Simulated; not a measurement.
A point defect in SnO2. A set of calculations on one system.

Supercell: a = 8.14 Å, b = 8.14 Å, c = 11.31 Å, α = 69.67°, β = 69.67°, γ = 88.05°.

Computed with DFT PBE, scalar-relativistic, plane waves, PAW.

Core electrons are frozen (PAW), so the maps are meaningful between the atoms, not at the nuclei.

## 1. The defect

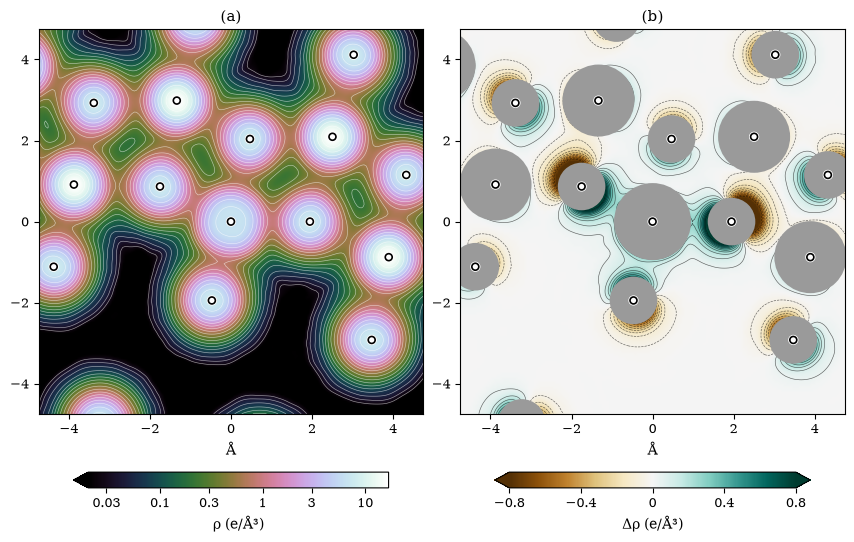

A point defect in SnO2, in a 48-site supercell (relaxed): (a) valence pseudo-density and (b) its difference from the perfect crystal, on a plane through the defect site (centre) and two of its neighbours; periodic copies of the defect may show near the edges. Circles mark nuclei; grey discs cover the cores in (b).

Host space group I4_1/amd; k mesh 2×2×1, Gaussian smearing of 0.05 eV; spin-polarised. The host cell comes from a database of computed structures, not from a measurement. Periodic copies of the defect are only 8.1 Å apart, so its states may overlap. The defect started at one place with small seeded moments; other sites and spin states weren't tried.

Q: Which defect is it: a tin vacancy, Mo on a tin site or an oxygen vacancy?

A: Mo on a tin site: the site holds an atom whose density differs from that of its host twins. Counted by group (filled d shells left out), the cell holds 2 valence electrons more than the perfect one.

## 2. Spin

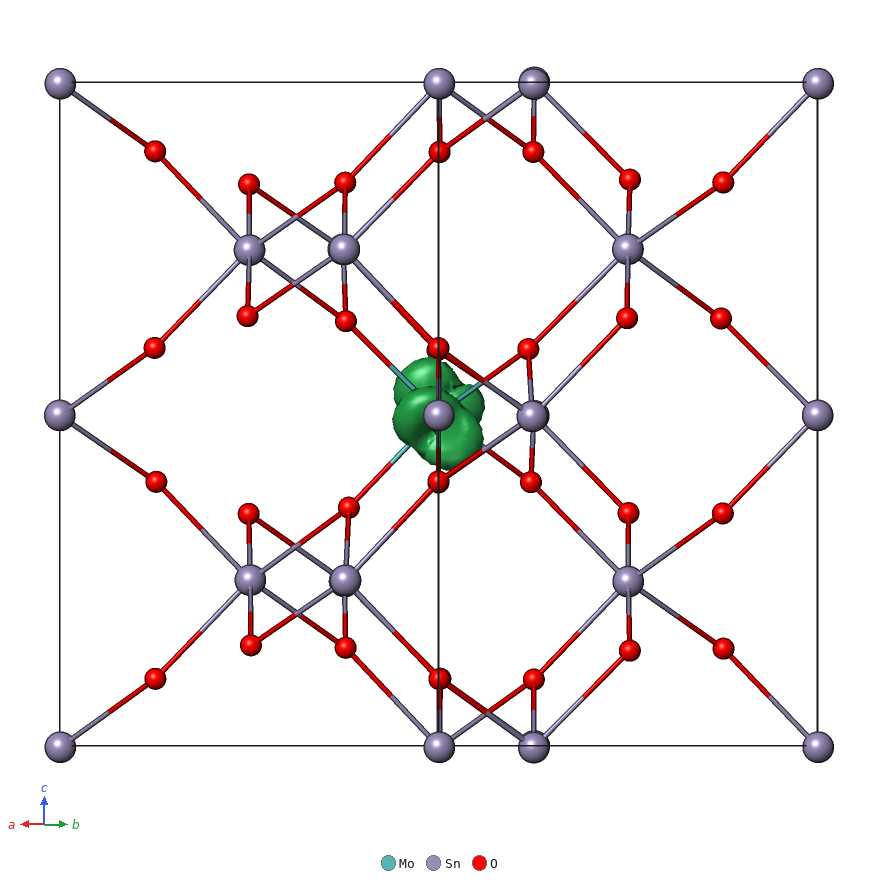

Mo on a tin site in SnO2 (48-site supercell, relaxed). Spin density (up less down): green surfaces at +0.3, none at −0.3 e/Å³, in the supercell (defect at the centre) seen along [110].

Q: How large is the moment, and where does it sit?

A: The supercell carries 1.5 μB, not a whole number, so levels are partly filled under the smearing.
- The unpaired spin is localised: about 90 % of it stands above the even share that like atoms far from the site hold, and about 85 % lies on the seven atoms within 2.1 Å of the site, out of 48. The largest shares are on the Mo atom at the site (60 %) and one O atom 2.1 Å from the site (under 10 %).
- Shares are sums over atomic cells sized by the Bader volumes, so neighbours' cells catch the tails of the central atom's orbitals, and their own moments can be near zero or opposite.
- The cell has no gap at its Fermi level, so the moment rests on partly filled levels; PBE's spreading of carriers and the small cell can cause this, and an isolated defect may keep a whole moment.

## 3. Changing the charge

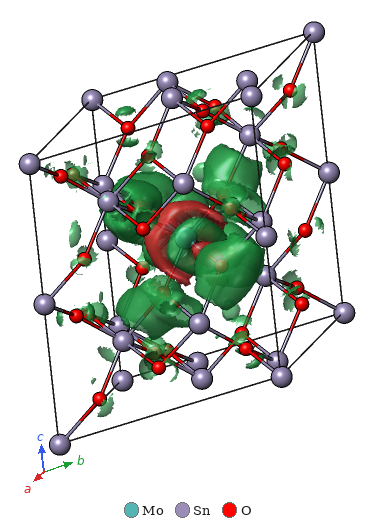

*Mo on a tin site in SnO2 (48-site supercell, charge +1 at the neutral defect's positions). Change of density from the neutral defect, for each electron removed, positive where density is lost: green surfaces at +0.004 and red ones at −0.004 1/Å³, in the supercell (defect at the centre) seen slightly off an axis (the regions close to the nuclei are left out). Cores are masked to 1.0 Å (Mo), 0.9 Å (Sn) and 0.6 Å (O).*

Host space group I4_1/amd; k mesh 2×2×1, Gaussian smearing of 0.05 eV; spin-polarised; the charge is compensated by a uniform background, with no correction for the cell's size. The host cell comes from a database of computed structures, not from a measurement. Periodic copies of the defect are only 8.1 Å apart, so its states may overlap. The defect started at one place with small seeded moments; other sites and spin states weren't tried.

Q: Does the defect hold the charge?

A: The map is the change of the whole density, so it holds the host's screening as well as the carrier: about 25 % of it stands above the even share that like atoms far from the site hold, and about 35 % lies on the seven atoms within 2.1 Å of the site, out of 48. The largest shares are on the Mo atom at the site (10 %) and one O atom 2.0 Å from the site (under 10 %).
- Shares are sums over atomic cells sized by the Bader volumes.
- The moment goes from 1.5 to 0.8 μB; a value that isn't whole means levels partly filled under the smearing.
- The charged cell has no gap at its Fermi level and the moment changes by less than the charge: the charge is exchanged largely with partly filled bands or levels, so in this small cell it isn't a clean charge state of the defect, whatever the isolated defect does.
- The neutral cell has no gap at its Fermi level: its highest electrons sit in a partly filled band, so moments needn't be whole; PBE's narrow gaps, its spreading of carriers and the small cell can add to this.

Run times: 3.3 min (neutral defect), 9.6 s (perfect supercell) and 4 min (charged defect), on 4 threads of Arm Neoverse V1, on a shared host.
